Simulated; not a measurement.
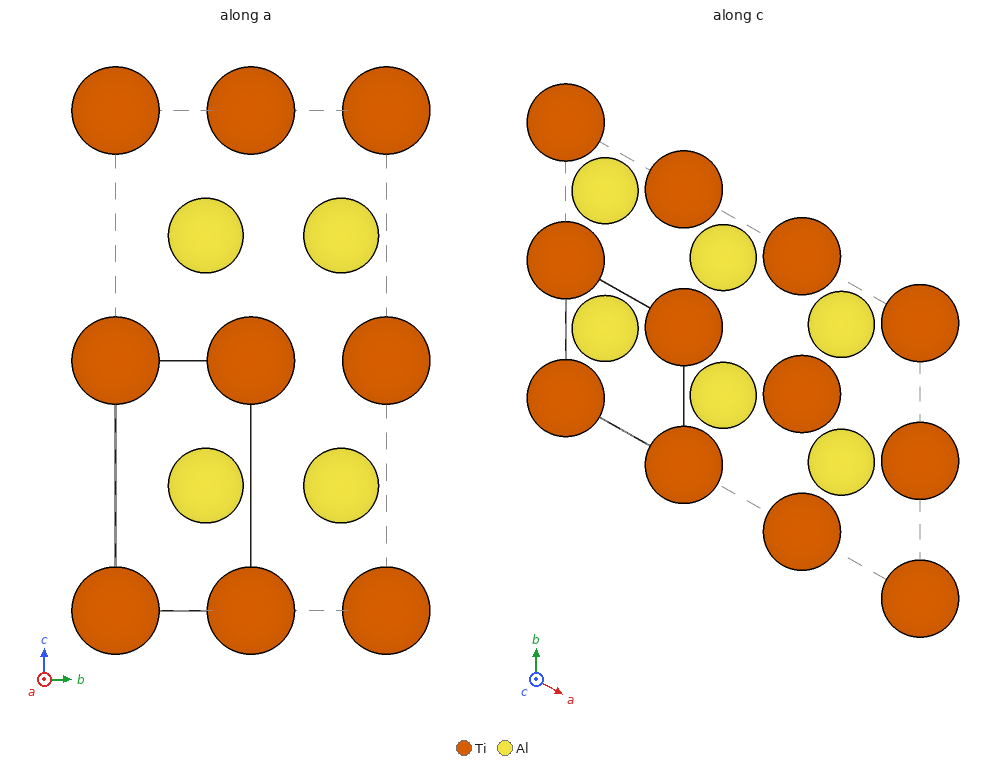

The image is a spheres-only drawing of a crystal, viewed along the a axis and along the c axis. Solid lines give the simulation cell, repeated here 3×2×2 times.

Input file:
```yaml
crystal:
  lattice:
    - [2.8672622327, 0.0, 0.0]
    - [-1.4336311163, 2.5327843715, 0.0]
    - [0.0, 0.0, 4.678083]
  atoms:
    - { symbol: Ti, position: [0.0, 0.0, 0.0] }
    - { symbol: Al, position: [0.3333333333, 0.6666666667, 0.5] }
basis:
  ecutwfc: 500
kpoints:
  mp_grid: { grid: [18, 18, 10] }
hamiltonian:
  xc: r2scan
scf:
  occupations: { method: gaussian, width: 0.15 }
output:
  forces: true
  stress: true
  eigenvalues: true
  write_density: true
  write_potential: true
  elf: true
  volumetric_format: npy
```
Run as:
```sh
dft run input.yaml --threads 1 --pin off --max-ram 2560MiB --backend cpu --events-out ev --progress --plain --runs-dir out
```

All computed values are from DFT r2SCAN, scalar-relativistic, plane waves, PAW. Settings: an energy cutoff of 500 eV, an 18×18×10 sampling of the Brillouin zone, Gaussian smearing of 0.15 eV, no spin polarisation.

**How large a gap does the method give, if there is one?**

No gap: in this calculation bands cross the Fermi level.

**Would the cell expand or shrink if it could?**

The computed pressure is -3.1 GPa (stretched: it would shrink). The stress isn't hydrostatic: its largest component is 3.8 GPa in size.

Provenance: a structure listed in the Materials Project. The cell was then strained or its atoms displaced on purpose. A calculation with the program used it as input.

Cost: the r2SCAN single point behind this (2 atoms in its input) took 1.8 min (wall time) on one thread of Intel Xeon at 2.5 GHz (Skylake/Cascade Lake), with a peak memory of 0.72 GiB. The host was shared, so the time is rough. The program was a development build.
